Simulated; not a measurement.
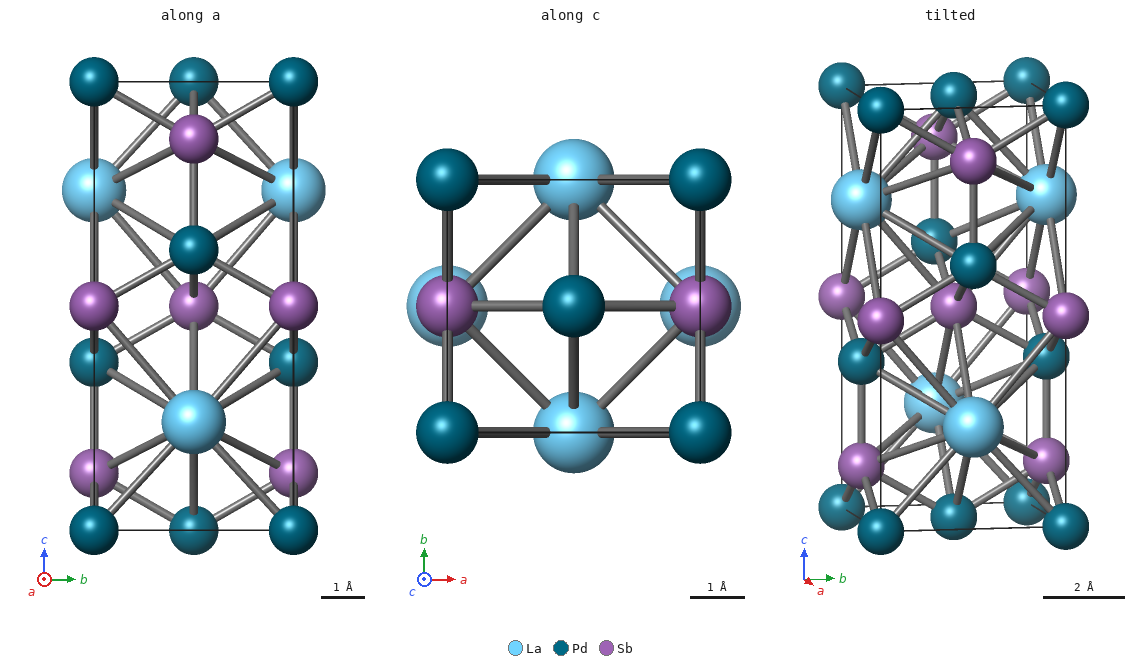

Drawn in the ball-and-stick manner and seen along the a axis, along the c axis and slightly off an axis. Thin lines show the conventional unit cell, with boundary atoms drawn in all their periodic places.

Chemical formula LaSb₂Pd₂. The lattice is primitive tetragonal and the space group P4/nmm (No. 129). It has 10 atoms to the cell (2 La, 4 Sb, 4 Pd). Each La atom is coordinated by nine Sb and eight Pd (about 3.5 to 3.9 Å to Sb, 3.5 to 3.6 Å to Pd). The bonds build a three-dimensional framework.

Source of the structure: a structure based on an entry of the Materials Project. What is shown is the relaxed result from the program, DFT PBE, scalar-relativistic, plane waves, PAW.

Run time: the PBE cell relaxation behind this (10 atoms in its input) took 50 s on 8 threads of Arm Neoverse V1, with a peak memory of 1.5 GiB. The host was shared with other jobs. The program was a development build.
